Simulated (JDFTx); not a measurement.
System: Na₃P.

Input

```
lattice Hexagonal 9.4108361006 16.6239207183
coords-type Lattice
ion P      0.6666666667     0.3333333333     0.7500000000 1
ion P      0.3333333333     0.6666666667     0.2500000000 1
ion Na     0.6666666667     0.3333333333     0.4170000000 1
ion Na     0.3333333333     0.6666666667     0.9170000000 1
ion Na     0.6666666667     0.3333333333     0.0830000000 1
ion Na     0.3333333333     0.6666666667     0.5830000000 1
ion Na     0.0000000000     0.0000000000     0.7500000000 1
ion Na     0.0000000000     0.0000000000     0.2500000000 1

ion-species pseudo/P.upf
ion-species pseudo/Na.upf
elec-cutoff 44 352
elec-ex-corr gga-PBEsol
kpoint-folding 2 2 1
elec-smearing Fermi 0.0018374661
elec-n-bands 41
electronic-SCF nIterations 100 energyDiffThreshold 1e-09
electronic-minimize nIterations 30 energyDiffThreshold 1e-7
forces-output-coords Cartesian
lattice-minimize nIterations 40 energyDiffThreshold 1e-6

dump-name run.$VAR
dump End Ecomponents EigStats BandEigs Kpoints Forces Stress ElecDensity Dtot KEdensity
```

Launched as:

```sh
jdftx -c 1 -i Na3P.in -o Na3P.out
```

Below, planes, directions and counts refer to the conventional cell (a = 4.98 Å, b = 4.98 Å, c = 8.61 Å, α = 90.00°, β = 90.00°, γ = 120.00°).

The fields are those of the relaxed geometry.

Space group P6₃/mmc.

All numbers below come from Kohn-Sham DFT of a periodic cell, PBEsol, PseudoDojo-SR-PBEsol-0.4.1-standard in JDFTx 1.7.0 (patched build).

What will maps of the electron localisation function show?

Answer. Na–P (2.84 Å): the ELF peaks at about 0.85 in the valence shell of P, 1.0 Å from its nucleus, and is about 0.60 at the midpoint.
Na–P (3.23 Å): the ELF peaks at about 0.85 in the valence shell of P, 1.0 Å from its nucleus, and is about 0.65 at the midpoint.

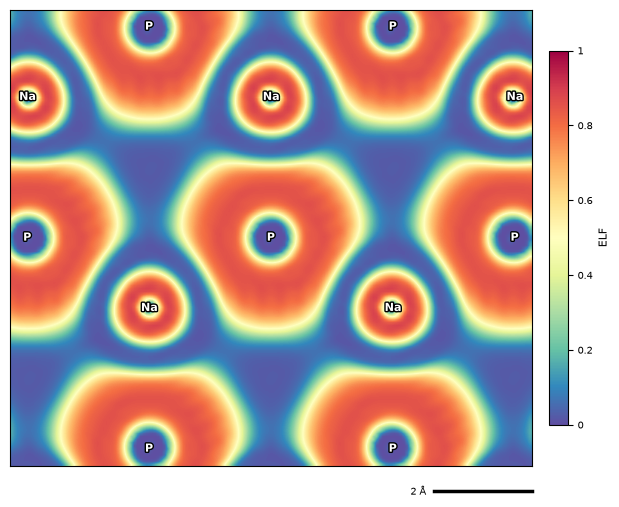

Computed electron localisation function on the (001) plane of the conventional cell. 

The PBEsol cell relaxation behind this (8 atoms in its input) took 5.7 min on one thread of Arm Neoverse V1. The host was shared, so the time is rough.
